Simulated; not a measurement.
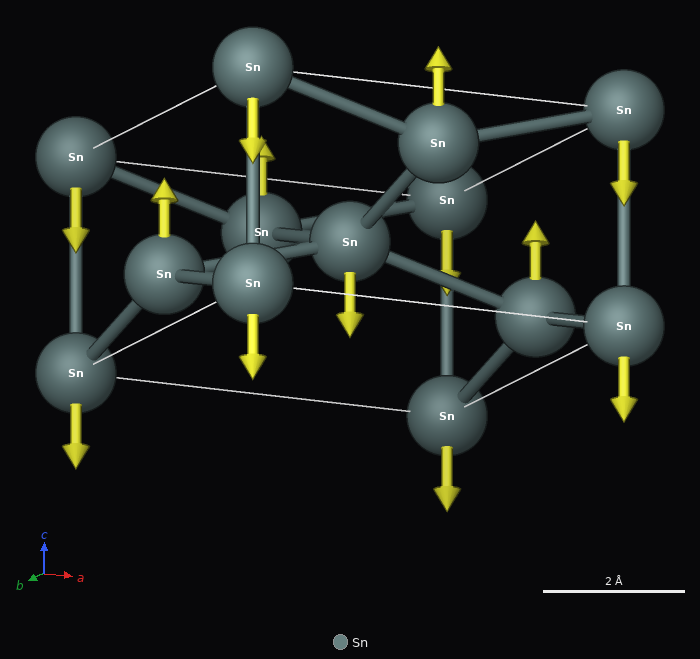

One vibrational mode of crystalline Sn at the zone centre. Displacements are drawn as yellow arrows; their common scale and sign are arbitrary. The picture is a ball-and-stick view of the conventional cell (2 times the calculation's cell), seen from a free direction. Lengths and directions refer to the drawn axes.

All numbers below come from DFT PBEsol, scalar-relativistic, plane waves, PAW. Set-up: plane-wave cutoff 420 eV; k-point mesh 14 × 14 × 14; occupations fermi dirac; smearing width 0.15 eV; no spin polarisation.

The frequencies depend somewhat on the k-mesh and the smearing.

Give the symmetry, activity and frequency of this mode.

This is the B₁g mode at 43 cm⁻¹, the lowest optical level, Raman-active by symmetry. All motion is along c; atoms of one kind move against one another, with no net shift of their sublattice.

The PBEsol phonon run behind this took 90 s on one thread of Arm Neoverse V2, with a peak memory of 1.5 GiB. The host was shared with other jobs. The program was a development build.
